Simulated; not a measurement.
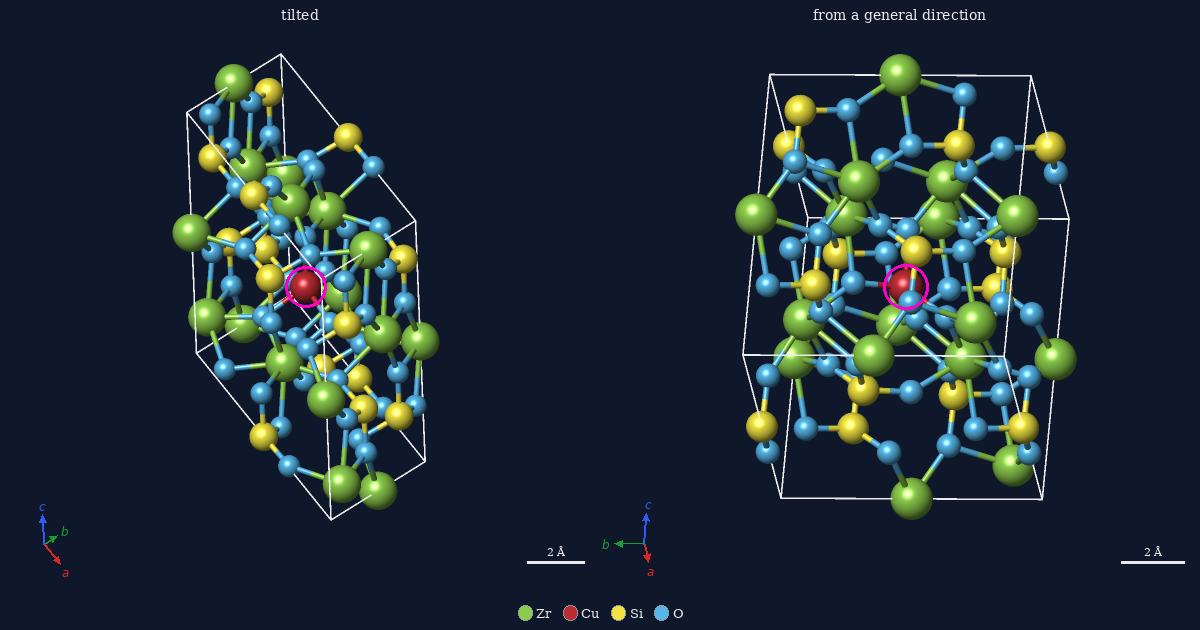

Shown here is a ball-and-stick view of the crystal, taken slightly off an axis and from a general direction. One supercell is outlined, and atoms on its boundary appear in each equivalent place. The host is ZrSiO$_{4}$, in a cell of 48 sites, and the cell carries a charge of -1. A ring marks the defect's site.

### Describe the defect.

Copper on a silicon site (a substitutional impurity). It is bonded to four O at about 1.8 Å. Some metal-metal contacts may not be counted.

Run with DFT PBE, scalar-relativistic, plane waves, PAW and these settings: plane-wave cutoff 420 eV, k-points on a 2×2×2 grid, Gaussian smearing of 0.01 eV, collinear spins.

### Does the defect carry a magnetic moment?

Yes, a net moment of 2.0 μB per cell in this solution.

The atoms were relaxed in the host's cell with DFT PBE, scalar-relativistic, plane waves, PAW.

Cost: the PBE relaxation behind this (48 atoms in its input) took 57 s of wall time on 4 threads of Intel Xeon at 2.6 GHz (Ice Lake), with a peak memory of 2.7 GiB. The machine was shared with other jobs. The program was a development build.
